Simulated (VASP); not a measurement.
Run report: ZrS, geometry relaxation (part 2 of 2)

The same run, continued: ZrS (2 atoms in the cell); Kohn-Sham DFT of a periodic cell, PBE, VASP PAW PBE potentials, recommended, no spin polarisation (VASP 6.6.1); cutoff 900 eV, 9×9×9 k-mesh, fermi-dirac of 0.05 eV. The structure derives from an entry of the Crystallography Open Database. Some settings of this run were made unusual or wrong on purpose.

Geometry of the input (Å; fractional positions):
```
0.0000  2.6250  2.6250
2.6250  0.0000  2.6250
2.6250  2.6250  0.0000
Zr 0.0000  0.0000  0.0000
S  0.5000  0.5000  0.5000
```

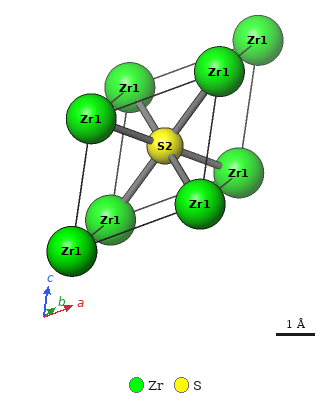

**Figure 1.** The geometry at step 1 of the log (ball-and-stick view of the cell of the calculation, seen slightly off an axis; atoms are numbered from 1 in the order of the input).

**Parts of OUTCAR, continued**
```
   k-points           NKPTS =     35   k-points in BZ     NKDIM =     35   number of bands    NBANDS=     13
   number of dos      NEDOS =    301   number of ions     NIONS =      2
   total plane-waves  NPLWV =  46656
   dimension x,y,z NGX =    36 NGY =   36 NGZ =   36
   dimension x,y,z NGXF=    72 NGYF=   72 NGZF=   72
   ions per type =               1   1
   NGX,Y,Z   is equivalent  to a cutoff of  16.12, 16.12, 16.12 a.u.
   NGXF,Y,Z  is equivalent  to a cutoff of  32.24, 32.24, 32.24 a.u.
 SYSTEM =  ZrS
   PREC   = accura    normal or accurate (medium, high low for compatibility)
   ISTART =      0    job   : 0-new  1-cont  2-samecut
   ICHARG =      2    charge: 1-file 2-atom 10-const
   ISPIN  =      1    spin polarized calculation?
   LNONCOLLINEAR =      F non collinear calculations
   LSORBIT =      F    spin-orbit coupling
   LASPH  =      T    aspherical Exc in radial PAW
   ENCUT  =  900.0 eV  66.15 Ry    8.13 a.u.   9.08  9.08  9.08*2*pi/ulx,y,z
   NELM   =     60;   NELMIN=  2; NELMDL= -5     # of ELM steps
   EDIFF  = 0.1E-05   stopping-criterion for ELM
   LREAL  =      F    real-space projection
   EDIFFG = -.5E-02   stopping-criterion for IOM
   NSW    =      3    number of steps for IOM
   IBRION =      2    ionic relax: 0-MD 1-quasi-New 2-CG
   NFREE  =      1    steps in history (QN), initial steepest desc. (CG)
   ISIF   =      3    stress and relaxation
   ISYM   =      2    0-nonsym 1-usesym 2-fastsym
   POTIM  = 0.5000    time-step for ionic-motion
   TEBEG  =    0.0;   TEEND  =   0.0 temperature during run
   PSTRESS=    0.0 pullay stress
   NELECT =      18.0000    total number of electrons
   NUPDOWN=      -1.0000    fix difference up-down
   EMIN   =  10.00;   EMAX   =-10.00  energy-range for DOS
   EFERMI =   0.00;   METHOD = LEGACY
   ISMEAR =    -1;   SIGMA  =   0.05  broadening in eV -4-tet -1-fermi 0-gaus
   EFERMI_NEDOS =   21; number of points for ismear=-14 and -15
   IALGO  =     38    algorithm
   IMIX   =      4    mixing-type and parameters
     AMIX     =   0.40;   BMIX     =  1.00
     AMIX_MAG =   1.60;   BMIX_MAG =  1.00
  volume/ion in A,a.u.               =      18.09       122.06
  Fermi-wavevector in a.u.,A,eV,Ry     =   1.297258  2.451462 22.896950  1.682878
  Thomas-Fermi vector in A             =   2.428662
   LORBIT       =      0    0 simple, 1 ext, 2 COOP (PROOUT), +10 PAW based schemes
   GGA     = PE    functional components
   LHFCALC =     F    Hartree Fock is set to
   AEXX    =    0.0000 exact exchange contribution
   IVDW    =     0    specifies the selected vdW correction
   LEPSILON=     F    determine dielectric tensor
   LRPA    =     F    only Hartree local field effects (RPA)
 conjugate gradient relaxation of ions
 non-spin polarized calculation
  energy-cutoff  :      900.00
  volume of cell :       36.18
 maximum number of plane-waves:      2233
   NGX = 19   NGY = 19   NGZ = 19

--------------------------------------- Ionic step        1  -------------------------------------------

 number of electron      18.0000000 magnetization

 Free energy of the ion-electron system (eV)
  ---------------------------------------------------
  ext. energy  EPLUGINS =         0.00000000
  ---------------------------------------------------
  free energy    TOTEN  =       -15.40964155 eV

  energy without entropy =      -15.39772089  energy(sigma->0) =      -15.40368122

------------------------ aborting loop because EDIFF is reached ----------------------------------------

  FORCE on cell =-STRESS in cart. coord.  units (eV):
  Direction    XX          YY          ZZ          XY          YZ          ZX
  --------------------------------------------------------------------------------------
  -------------------------------------------------------------------------------------
  Total       -0.3541539     -0.3541539     -0.3541539      0.0000000      0.0000000     -0.0000000
  in kB      -15.6850044    -15.6850044    -15.6850044      0.0000000      0.0000000     -0.0000000
  external PRESSURE =     -15.6850044 kB  Pullay stress =       0.0000000 kB

 VOLUME and BASIS-vectors are now :
 -----------------------------------------------------------------------------
  energy-cutoff  :      900.00
  volume of cell :       36.18
      direct lattice vectors                 reciprocal lattice vectors
     0.000000000  2.625000000  2.625000000    -0.190476190  0.190476190  0.190476190
     2.625000000  0.000000000  2.625000000     0.190476190 -0.190476190  0.190476190
     2.625000000  2.625000000  0.000000000     0.190476190  0.190476190 -0.190476190

 POSITION                                       TOTAL-FORCE (eV/Angst)
 -----------------------------------------------------------------------------------
      0.00000      0.00000      0.00000         0.000000      0.000000      0.000000
      2.62500      2.62500      2.62500        -0.000000     -0.000000     -0.000000
 -----------------------------------------------------------------------------------
    total drift:                                0.000000      0.000000      0.000000

  FREE ENERGIE OF THE ION-ELECTRON SYSTEM (eV)
  ---------------------------------------------------
  free  energy   TOTEN  =       -15.4096415458 eV

  energy  without entropy=      -15.3977208930  energy(sigma->0) =      -15.40368122

--------------------------------------- Ionic step        2  -------------------------------------------

 number of electron      18.0000000 magnetization

------------------------ aborting loop because EDIFF is reached ----------------------------------------

  FORCE on cell =-STRESS in cart. coord.  units (eV):
  Direction    XX          YY          ZZ          XY          YZ          ZX
  --------------------------------------------------------------------------------------
  -------------------------------------------------------------------------------------
  Total        0.4118364      0.4118364      0.4118364      0.0000000      0.0000000     -0.0000000
  in kB       18.7152349     18.7152349     18.7152349      0.0000000      0.0000000     -0.0000000
  external PRESSURE =      18.7152349 kB  Pullay stress =       0.0000000 kB

 VOLUME and BASIS-vectors are now :
 -----------------------------------------------------------------------------
  energy-cutoff  :      900.00
  volume of cell :       35.26
      direct lattice vectors                 reciprocal lattice vectors
     0.000000000  2.602575515  2.602575515    -0.192117384  0.192117384  0.192117384
     2.602575515  0.000000000  2.602575515     0.192117384 -0.192117384  0.192117384
     2.602575515  2.602575515 -0.000000000     0.192117384  0.192117384 -0.192117384

 POSITION                                       TOTAL-FORCE (eV/Angst)
 -----------------------------------------------------------------------------------
      2.60258      2.60258     -0.00000         0.000000     -0.000000     -0.000000
      2.60258      2.60258      2.60258        -0.000000      0.000000      0.000000
 -----------------------------------------------------------------------------------
    total drift:                                0.000000      0.000000      0.000000

  FREE ENERGIE OF THE ION-ELECTRON SYSTEM (eV)
  ---------------------------------------------------
  free  energy   TOTEN  =       -15.4089736191 eV

  energy  without entropy=      -15.3975963649  energy(sigma->0) =      -15.40328499

--------------------------------------- Ionic step        3  -------------------------------------------

 number of electron      18.0000000 magnetization

 Free energy of the ion-electron system (eV)
  ---------------------------------------------------
  ext. energy  EPLUGINS =         0.00000000
  ---------------------------------------------------
  free energy    TOTEN  =       -15.41178802 eV

  energy without entropy =      -15.40012850  energy(sigma->0) =      -15.40595826

 E-fermi :  10.8289     XC(G=0): -11.3766     alpha+bet :-16.1076

 val. band max:       10.7401867131   @ k =   0.4444   0.1111   0.0000
 cond. band min:      10.8575872869   @ k =  -0.4444   0.2222   0.1111
 fundamental gap:      0.1174005738
 Fermi energy:        10.8288712956

 k-point     1 :       0.0000    0.0000    0.0000
  band No.  band energies     occupation
      1     -39.1067      2.00000
      2     -17.0754      2.00000
      3     -17.0754      2.00000
      4     -17.0754      2.00000
      5      -5.0427      2.00000
      6       7.3131      2.00000
      7       7.3131      2.00000
      8       7.3131      2.00000
      9       9.5085      2.00000
     10       9.5085      2.00000
     11       9.5085      2.00000
     12      10.1925      1.99999
     13      10.1925      1.99999

 k-point     2 :       0.1111    0.0000    0.0000
  band No.  band energies     occupation
      1     -39.1035      2.00000
      2     -17.1194      2.00000
      3     -17.0791      2.00000
      4     -17.0791      2.00000
      5      -4.8856      2.00000
      6       6.4633      2.00000
      7       6.7606      2.00000
      8       6.7606      2.00000
      9       9.7715      2.00000
     10       9.7715      2.00000
     11       9.8126      2.00000
     12      10.9708      0.11058
     13      10.9708      0.11058

 k-point     3 :       0.2222    0.0000    0.0000
  band No.  band energies     occupation
      1     -39.0954      2.00000
      2     -17.2284      2.00000
      3     -17.0885      2.00000
      4     -17.0885      2.00000
      5      -4.4645      2.00000
      6       4.9948      2.00000
      7       5.8985      2.00000
      8       5.8985      2.00000
      9      10.2615      1.99998
     10      10.4134      1.99951
     11      10.4134      1.99951
     12      12.6010      0.00000
     13      12.6011      0.00000

 k-point     4 :       0.3333    0.0000    0.0000
  band No.  band energies     occupation
      1     -39.0861      2.00000
      2     -17.3485      2.00000
      3     -17.0992      2.00000
      4     -17.0992      2.00000
      5      -3.9284      2.00000
      6       3.6935      2.00000
      7       5.2396      2.00000
      8       5.2396      2.00000
      9      10.9507      0.16075
     10      11.3402      0.00007
     11      11.3402      0.00007
     12      14.4401      0.00000
     13      14.4401      0.00000

 k-point     5 :       0.4444    0.0000    0.0000
  band No.  band energies     occupation
      1     -39.0801      2.00000
      2     -17.4248      2.00000
      3     -17.1062      2.00000
      4     -17.1062      2.00000
      5      -3.5271      2.00000
      6       2.9086      2.00000
      7       4.8952      2.00000
      8       4.8952      2.00000
      9      12.0443      0.00000
     10      12.2094      0.00000
     11      12.2094      0.00000
     12      13.5230      0.00000
     13      16.0469      0.00000

 [... the levels of 18 k-points are left out ...]

 k-point    24 :       0.4444    0.4444    0.0000
  band No.  band energies     occupation
      1     -39.0718      2.00000
      2     -17.3499      2.00000
      3     -17.1838      2.00000
      4     -17.1838      2.00000
      5      -4.1837      2.00000
      6       4.4786      2.00000
      7       6.3698      2.00000
      8       6.3698      2.00000
      9       7.4485      2.00000
     10      11.3501      0.00006
     11      13.2656      0.00000
     12      13.2656      0.00000
     13      14.0413      0.00000

 [... further k-points ...]

------------------------ aborting loop because EDIFF is reached ----------------------------------------

  FORCE on cell =-STRESS in cart. coord.  units (eV):
  Direction    XX          YY          ZZ          XY          YZ          ZX
  --------------------------------------------------------------------------------------
  -------------------------------------------------------------------------------------
  Total       -0.0001234     -0.0001234     -0.0001234      0.0000000      0.0000000      0.0000000
  in kB       -0.0055332     -0.0055332     -0.0055332      0.0000000      0.0000000      0.0000000
  external PRESSURE =      -0.0055332 kB  Pullay stress =       0.0000000 kB

 VOLUME and BASIS-vectors are now :
 -----------------------------------------------------------------------------
  energy-cutoff  :      900.00
  volume of cell :       35.74
      direct lattice vectors                 reciprocal lattice vectors
     0.000000000  2.614510569  2.614510569    -0.191240382  0.191240382  0.191240382
     2.614510569  0.000000000  2.614510569     0.191240382 -0.191240382  0.191240382
     2.614510569  2.614510569 -0.000000000     0.191240382  0.191240382 -0.191240382

 POSITION                                       TOTAL-FORCE (eV/Angst)
 -----------------------------------------------------------------------------------
      0.00000      0.00000      0.00000         0.000000     -0.000000      0.000000
      2.61451      2.61451      2.61451        -0.000000      0.000000     -0.000000
 -----------------------------------------------------------------------------------
    total drift:                                0.000000      0.000000      0.000000

  FREE ENERGIE OF THE ION-ELECTRON SYSTEM (eV)
  ---------------------------------------------------
  free  energy   TOTEN  =       -15.4117880223 eV

  energy  without entropy=      -15.4001284987  energy(sigma->0) =      -15.40595826

 reached required accuracy - stopping structural energy minimisation
```

**CONTCAR**
```
ZrS
   1.00000000000000
     0.0000000000000000    2.6145105693865958    2.6145105693865958
     2.6145105693865958    0.0000000000000000    2.6145105693865958
     2.6145105693865958    2.6145105693865958   -0.0000000000000000
  Zr              S
     1     1
Direct
     0.0000000000000000    0.0000000000000000    0.0000000000000000
     0.5000000000000000    0.5000000000000000    0.5000000000000000

  0.00000000E+00  0.00000000E+00  0.00000000E+00
  0.00000000E+00  0.00000000E+00  0.00000000E+00
```

**Trajectory as extended XYZ (Å, eV, eV/Å), 3 frames, from step=0 to step=2**
```
2
Lattice="0.0000 2.6250 2.6250 2.6250 0.0000 2.6250 2.6250 2.6250 0.0000" Properties=species:S:1:pos:R:3:forces:R:3 step=0 energy=-15.40964
Zr    0.0000    0.0000    0.0000    0.0000   0.0000   0.0000
S     2.6250    2.6250    2.6250    0.0000   0.0000   0.0000
2
Lattice="0.0000 2.6026 2.6026 2.6026 0.0000 2.6026 2.6026 2.6026 -0.0000" Properties=species:S:1:pos:R:3:forces:R:3 step=1 energy=-15.40897
Zr    2.6026    2.6026    0.0000    0.0000   0.0000   0.0000
S     2.6026    2.6026    2.6026    0.0000   0.0000   0.0000
2
Lattice="0.0000 2.6145 2.6145 2.6145 0.0000 2.6145 2.6145 2.6145 -0.0000" Properties=species:S:1:pos:R:3:forces:R:3 step=2 energy=-15.41179
Zr    0.0000    0.0000    0.0000    0.0000   0.0000   0.0000
S     2.6145    2.6145    2.6145    0.0000   0.0000   0.0000
```

Hardware: one MPI rank of Intel Xeon Platinum 8375C (Ice Lake). Launch command: `mpirun -np 1 vasp_std > vasp.out`.
